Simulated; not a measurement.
## Geometry relaxation of Hf8HO16 (part 4 of 4)

The same run, continued: Hf8HO16 (defect cell, 25 atoms in the cell); DFT PBE, scalar-relativistic, plane waves, PAW, spin-polarised; cutoff 420 eV, 2×2×2 k-mesh, Gaussian smearing of 0.02 eV, collinear spins. The structure derives from a Materials Project entry. It belongs to a series of runs on one base structure; here: H_i, charge +0, atoms relaxed at the host's cell.

Trajectory as extended XYZ, continued
```
25
Lattice="-4.2678 0.0000 -5.2716 5.1609 5.2121 -0.0053 5.1609 -5.2121 -0.0053" Properties=species:S:1:pos:R:3:forces:R:3 step=4 energy=-134906.65636
Hf    1.6943   -2.8337   -1.5556    0.0073   0.0842  -0.0515
Hf    1.6895    2.3588   -1.5337   -0.0451   0.0123  -0.0012
Hf    3.9056   -0.2294   -1.1008   -0.0961  -0.0134  -0.0026
Hf    9.0957   -0.2379   -1.1198   -0.0089  -0.0172  -0.0035
Hf    4.3621   -2.4062   -3.7501    0.0170  -0.0036   0.0005
Hf    4.3867    2.8274   -3.7641   -0.0577  -0.0136  -0.0241
Hf   -3.0472    0.1895   -4.1496   -0.0533   0.1335  -0.0072
Hf    2.1359    0.2182   -4.1724    0.0130   0.0382  -0.0698
O     2.3336   -1.3478   -0.1338    0.0341  -0.0447  -0.0377
O     7.4909   -1.3451   -0.1393   -0.0109   0.0131  -0.0159
O     3.2929   -3.9514   -2.5209    0.0122   0.0099  -0.0249
O     3.2760    1.2489   -2.5270    0.0244   0.0155   0.0046
O    -1.4480    1.3306   -5.1557    0.0172   0.0059  -0.0020
O     3.7078    1.3303   -5.1701   -0.0052  -0.0212   0.0351
O     2.7909   -1.2676   -2.7696    0.0045  -0.0633   0.0415
O     2.8295    3.9002   -2.7683    0.0510  -0.0232  -0.0263
O     0.9731   -3.4175   -3.5062    0.0685  -0.0376   0.0092
O     0.9306    1.7061   -3.4344    0.0156   0.0076   0.0249
O     5.5680   -0.9209   -4.4992   -0.0285   0.0117   0.0254
O     0.4072   -0.8766   -4.4896   -0.0146   0.0168   0.0327
O     5.1186   -1.7258   -1.8359    0.0296  -0.0329   0.0164
O     5.1485    3.5017   -1.8621    0.0102  -0.0137   0.0339
O     5.6001    0.9407   -0.7855    0.0172  -0.0507   0.0239
O     0.4818    0.8797   -0.8022    0.0015  -0.0384   0.0083
H     6.2723   -0.0320   -2.3208   -0.0033   0.0251   0.0106
25
Lattice="-4.2678 0.0000 -5.2716 5.1609 5.2121 -0.0053 5.1609 -5.2121 -0.0053" Properties=species:S:1:pos:R:3:forces:R:3 step=5 energy=-134906.66028
Hf    1.6963   -2.8321   -1.5604   -0.0019   0.0308   0.0095
Hf    1.6874    2.3577   -1.5344   -0.0235   0.0027   0.0068
Hf    3.8995   -0.2325   -1.1002   -0.0316   0.0154  -0.0266
Hf    9.0944   -0.2419   -1.1210   -0.0031   0.0142  -0.0116
Hf    4.3638   -2.4069   -3.7494    0.0098  -0.0033  -0.0004
Hf    4.3850    2.8264   -3.7658   -0.0524  -0.0152  -0.0156
Hf   -3.0499    0.1961   -4.1492   -0.0120   0.0309   0.0009
Hf    2.1356    0.2185   -4.1767    0.0093   0.0041  -0.0225
O     2.3340   -1.3518   -0.1384    0.0066  -0.0280   0.0037
O     7.4883   -1.3469   -0.1420    0.0004   0.0267   0.0026
O     3.2958   -3.9524   -2.5244    0.0219   0.0007   0.0122
O     3.2781    1.2478   -2.5267    0.0041   0.0006  -0.0194
O    -1.4495    1.3309   -5.1561    0.0275   0.0044  -0.0083
O     3.7089    1.3279   -5.1705   -0.0132  -0.0082   0.0155
O     2.7918   -1.2712   -2.7694   -0.0136  -0.0178   0.0051
O     2.8333    3.8994   -2.7724    0.0021  -0.0079  -0.0117
O     0.9803   -3.4105   -3.5098    0.0040  -0.0106  -0.0167
O     0.9322    1.7058   -3.4323    0.0100   0.0137  -0.0220
O     5.5621   -0.9143   -4.4941   -0.0109  -0.0063   0.0244
O     0.3997   -0.8707   -4.4858    0.0253   0.0058   0.0373
O     5.1180   -1.7291   -1.8320    0.0047  -0.0224   0.0086
O     5.1472    3.4959   -1.8582    0.0035  -0.0094   0.0191
O     5.6002    0.9362   -0.7878    0.0318  -0.0324   0.0181
O     0.4837    0.8726   -0.8023   -0.0005  -0.0052  -0.0190
H     6.2803   -0.0146   -2.3078    0.0020   0.0175   0.0109
25
Lattice="-4.2678 0.0000 -5.2716 5.1609 5.2121 -0.0053 5.1609 -5.2121 -0.0053" Properties=species:S:1:pos:R:3:forces:R:3 step=6 energy=-134906.66177
Hf    1.6958   -2.8319   -1.5612    0.0094   0.0461   0.0002
Hf    1.6847    2.3599   -1.5372   -0.0025  -0.0163   0.0052
Hf    3.8936   -0.2348   -1.0995   -0.0193   0.0032   0.0030
Hf    9.0919   -0.2410   -1.1207    0.0316   0.0051   0.0067
Hf    4.3642   -2.4051   -3.7489    0.0133  -0.0265  -0.0130
Hf    4.3762    2.8239   -3.7642    0.0152  -0.0083  -0.0130
Hf   -3.0541    0.2016   -4.1439    0.0487  -0.0115  -0.1059
Hf    2.1360    0.2149   -4.1804   -0.0135  -0.0254   0.0284
O     2.3308   -1.3568   -0.1339   -0.0012  -0.0105  -0.0099
O     7.4853   -1.3470   -0.1393    0.0009  -0.0013  -0.0038
O     3.3020   -3.9509   -2.5260    0.0020  -0.0060   0.0000
O     3.2786    1.2439   -2.5315    0.0030  -0.0044   0.0083
O    -1.4440    1.3325   -5.1602   -0.0043   0.0062   0.0052
O     3.7089    1.3274   -5.1728    0.0058   0.0083   0.0043
O     2.7855   -1.2739   -2.7654   -0.0020   0.0072   0.0005
O     2.8299    3.9008   -2.7701    0.0042   0.0077  -0.0050
O     0.9834   -3.4006   -3.5184   -0.0033   0.0089  -0.0080
O     0.9445    1.7226   -3.4505   -0.0140   0.0063   0.0013
O     5.5511   -0.8980   -4.4831    0.0065   0.0036   0.0124
O     0.3894   -0.8608   -4.4712    0.0142   0.0057  -0.0032
O     5.1116   -1.7379   -1.8255   -0.0093  -0.0187   0.0083
O     5.1335    3.4761   -1.8417    0.0079   0.0046   0.0017
O     5.6186    0.9064   -0.8059   -0.0531   0.0027   0.0271
O     0.4916    0.8612   -0.8144   -0.0077  -0.0020   0.0033
H     6.3072    0.0078   -2.3009   -0.0325   0.0153   0.0456
25
Lattice="-4.2678 0.0000 -5.2716 5.1609 5.2121 -0.0053 5.1609 -5.2121 -0.0053" Properties=species:S:1:pos:R:3:forces:R:3 step=7 energy=-134906.66312
Hf    1.6960   -2.8312   -1.5624    0.0112  -0.0189  -0.0136
Hf    1.6851    2.3592   -1.5377   -0.0005   0.0107   0.0027
Hf    3.8926   -0.2361   -1.0997    0.0210   0.0097  -0.0192
Hf    9.0937   -0.2424   -1.1213   -0.0085   0.0160  -0.0018
Hf    4.3653   -2.4068   -3.7494    0.0052  -0.0090   0.0014
Hf    4.3772    2.8235   -3.7660    0.0195  -0.0300  -0.0010
Hf   -3.0516    0.2007   -4.1481   -0.0020  -0.0038   0.0138
Hf    2.1354    0.2141   -4.1797    0.0083  -0.0125   0.0113
O     2.3319   -1.3585   -0.1367   -0.0078   0.0114   0.0093
O     7.4863   -1.3472   -0.1408   -0.0011  -0.0001   0.0004
O     3.3020   -3.9524   -2.5266    0.0130   0.0032  -0.0035
O     3.2794    1.2431   -2.5311   -0.0052  -0.0011  -0.0009
O    -1.4443    1.3321   -5.1609   -0.0065  -0.0064   0.0051
O     3.7085    1.3263   -5.1727    0.0003   0.0077  -0.0012
O     2.7868   -1.2750   -2.7666   -0.0112   0.0082   0.0012
O     2.8315    3.9009   -2.7724   -0.0025  -0.0053  -0.0068
O     0.9856   -3.4009   -3.5205   -0.0191   0.0169  -0.0066
O     0.9431    1.7197   -3.4477   -0.0045   0.0051  -0.0003
O     5.5532   -0.9003   -4.4834    0.0083   0.0033   0.0029
O     0.3903   -0.8624   -4.4730    0.0042   0.0017   0.0031
O     5.1107   -1.7403   -1.8244   -0.0063  -0.0047   0.0044
O     5.1362    3.4780   -1.8444    0.0042   0.0022  -0.0016
O     5.6115    0.9135   -0.7991   -0.0242   0.0010   0.0022
O     0.4917    0.8612   -0.8139   -0.0014  -0.0087  -0.0030
H     6.2982    0.0215   -2.2886    0.0057   0.0036   0.0014
25
Lattice="-4.2678 0.0000 -5.2716 5.1609 5.2121 -0.0053 5.1609 -5.2121 -0.0053" Properties=species:S:1:pos:R:3:forces:R:3 step=8 energy=-134906.66334
Hf    1.6965   -2.8320   -1.5637   -0.0008   0.0054   0.0066
Hf    1.6845    2.3594   -1.5373   -0.0017   0.0019  -0.0011
Hf    3.8925   -0.2359   -1.1006    0.0016  -0.0046   0.0041
Hf    9.0936   -0.2423   -1.1218    0.0091  -0.0018  -0.0037
Hf    4.3653   -2.4073   -3.7495    0.0089  -0.0066  -0.0028
Hf    4.3779    2.8219   -3.7669   -0.0013   0.0085   0.0011
Hf   -3.0515    0.2002   -4.1476    0.0101  -0.0184  -0.0037
Hf    2.1351    0.2136   -4.1793   -0.0050  -0.0065   0.0084
O     2.3313   -1.3583   -0.1371   -0.0009   0.0003   0.0019
O     7.4862   -1.3473   -0.1409   -0.0018   0.0024  -0.0010
O     3.3035   -3.9527   -2.5274    0.0038   0.0049   0.0016
O     3.2786    1.2431   -2.5312    0.0024  -0.0031  -0.0052
O    -1.4453    1.3313   -5.1605   -0.0028   0.0049   0.0017
O     3.7078    1.3263   -5.1735   -0.0002  -0.0041  -0.0058
O     2.7860   -1.2749   -2.7667   -0.0026   0.0009  -0.0046
O     2.8320    3.8996   -2.7734   -0.0101   0.0038   0.0044
O     0.9860   -3.4001   -3.5222   -0.0055   0.0012   0.0001
O     0.9425    1.7196   -3.4472   -0.0013   0.0022  -0.0021
O     5.5536   -0.9005   -4.4832   -0.0016   0.0039   0.0064
O     0.3902   -0.8627   -4.4735    0.0059   0.0023   0.0015
O     5.1091   -1.7418   -1.8235    0.0000   0.0035  -0.0001
O     5.1372    3.4784   -1.8456   -0.0021  -0.0011   0.0005
O     5.6083    0.9159   -0.7975   -0.0040  -0.0013  -0.0082
O     0.4921    0.8598   -0.8141   -0.0042  -0.0002  -0.0034
H     6.3033    0.0270   -2.2827    0.0043   0.0015   0.0033
```

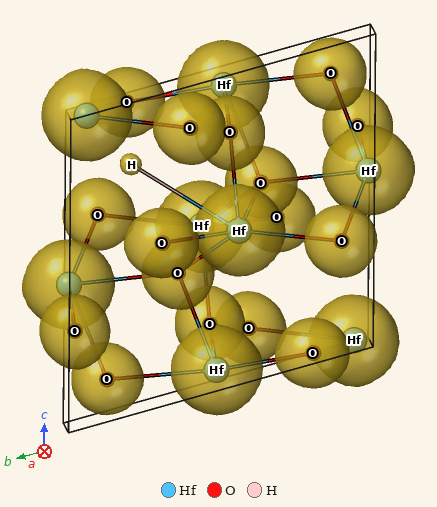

**Figure 1.** Isosurface of the valence charge density (pseudo) at 1 e/Å³ (yellow), seen at an oblique angle. Sticks mark near contacts. The outline is the calculation cell. At this value the density breaks into separate islands; it holds about 80 % of the electrons treated as valence (semicore included). It is pinched off along the Hf–O (2.05 Å), Hf–H (2.12 Å), Hf–O (2.09 Å) and Hf–O (2.13 Å) contacts. On the grid the lowest density along these lines, outside the cores, is 0.79 e/Å³ (Hf–O, 2.05 Å), 0.31 e/Å³ (Hf–H, 2.12 Å), 0.71 e/Å³ (Hf–O, 2.09 Å) and 0.65 e/Å³ (Hf–O, 2.13 Å). The fields are those of the smooth PAW valence density.

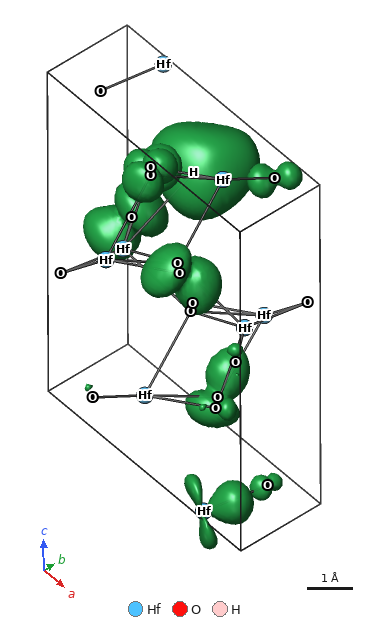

**Figure 2.** Isosurface of the spin density at +0.01 e/Å³ (green), seen slightly off an axis. Sticks mark near contacts. The outline is the calculation cell. The largest spin moments sit on H: +0.4 μB in one cell of 25 atoms: a single local moment. The cell of the calculation (25 atoms) carries 1.0 μB net.

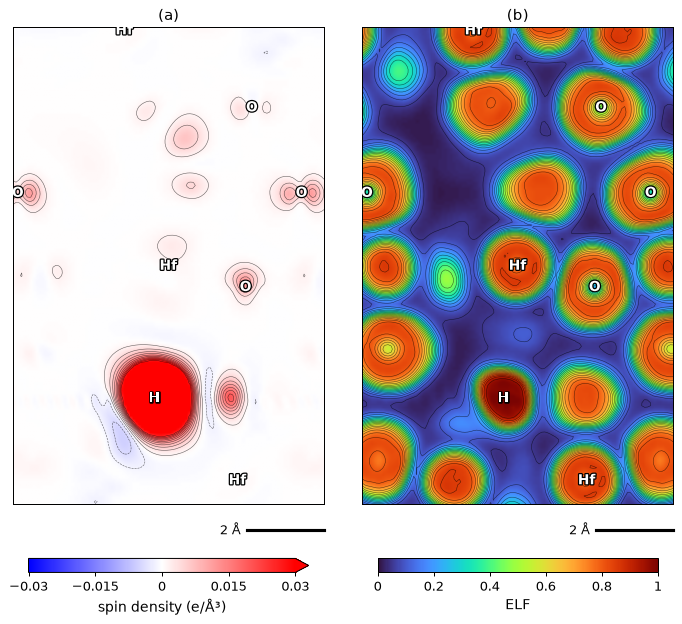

**Figure 3.** (a) spin density; (b) electron localisation function on the (110) plane of the calculation cell. Atoms in the plane: Hf, O and H. Hf–O (2.07 Å): the ELF peaks at about 0.85 in the valence shell of O, 0.6 Å from its nucleus, and drops to about 0.20 between the two atoms. Hf–O (2.07 Å): the ELF peaks at about 0.85 in the valence shell of O, 0.6 Å from its nucleus, and drops to about 0.20 between the two atoms. The strong features right at Hf lie inside the PAW spheres (semicore, d or f shells) and say nothing about bonding. The largest spin moments sit on H: +0.4 μB in one cell of 25 atoms: a single local moment. The cell of the calculation (25 atoms) carries 1.0 μB net.

Results in brief

```json
{"quantity": "outcome", "value": "converged"}
{"quantity": "electrons treated", "value": "305"}
{"quantity": "free energy", "value": "−134906.6633 eV"}
{"quantity": "Fermi energy", "value": "15.645 eV"}
{"quantity": "gap on the k-point mesh", "value": "1.41 eV"}
{"quantity": "net moment of the cell", "value": "1.00 μB"}
{"quantity": "integrated absolute moment", "value": "1.06 μB"}
{"quantity": "final volume", "value": "283.84 Å³"}
{"quantity": "largest force (length of the vector) at the end", "value": "0.021 eV/Å"}
{"quantity": "wall time", "value": "1.8 min (CPU time 14 min)"}
{"quantity": "peak memory", "value": "2.1 GiB"}
```

Spin–orbit coupling is left out, which matters for Hf.

Hardware used: 8 threads of Arm Neoverse V2. The machine was shared, and the program was a development build.
